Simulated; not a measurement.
K (P6_3/mmc, No. 194): coordinates from a relaxation with DFT r2SCAN, scalar-relativistic, plane waves, PAW.

```cif
data_structure
_symmetry_space_group_name_H-M 'P6_3/mmc'
_symmetry_Int_Tables_number 194
_cell_length_a 4.7786
_cell_length_b 4.7786
_cell_length_c 15.5117
_cell_angle_alpha 90.000
_cell_angle_beta 90.000
_cell_angle_gamma 120.000
_cell_volume 306.75
loop_
_atom_site_label
_atom_site_type_symbol
_atom_site_symmetry_multiplicity
_atom_site_Wyckoff_symbol
_atom_site_fract_x
_atom_site_fract_y
_atom_site_fract_z
_atom_site_occupancy
K1 K 2 a 0.00000 0.00000 0.00000 1
K2 K 2 d 0.33333 0.66667 0.75000 1
```

Question: What will a Z-contrast image along [001] show? The image is simulated as a sum over atoms of Z^1.7, blurred by a 1.30 Å probe (no channelling). The probe carries 15 % of its weight in a tail 2.5 times as wide. The display is stretched by a gamma of 0.65; percentages refer to the linear signal. Shot noise was added.

Answer: The columns repeat on a hexagonal net with a repeat of 4.78 Å (plane group p6mm). The brightest columns hold 2 K per repeat; in falling brightness follow 1 K (about 50 %). Brightness is counted from the darkest point of the image. The shortest distance between visible columns is 2.76 Å in projection. Along the beam the structure repeats every 15.51 Å (by the cell; the image doesn't show it).

```csv
column,atoms along the beam per repeat,peak brightness
K,2 K,100 %
K,1 K,50 %
```

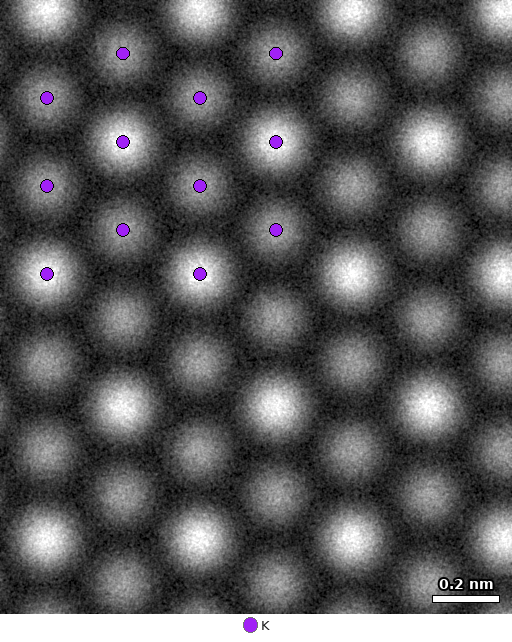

The simulated image, with the columns of the model marked in one corner.

The r2SCAN cell relaxation behind this (4 atoms in its input) needed 3.1 min of wall time on one thread (processor not recorded). The program was a development build.
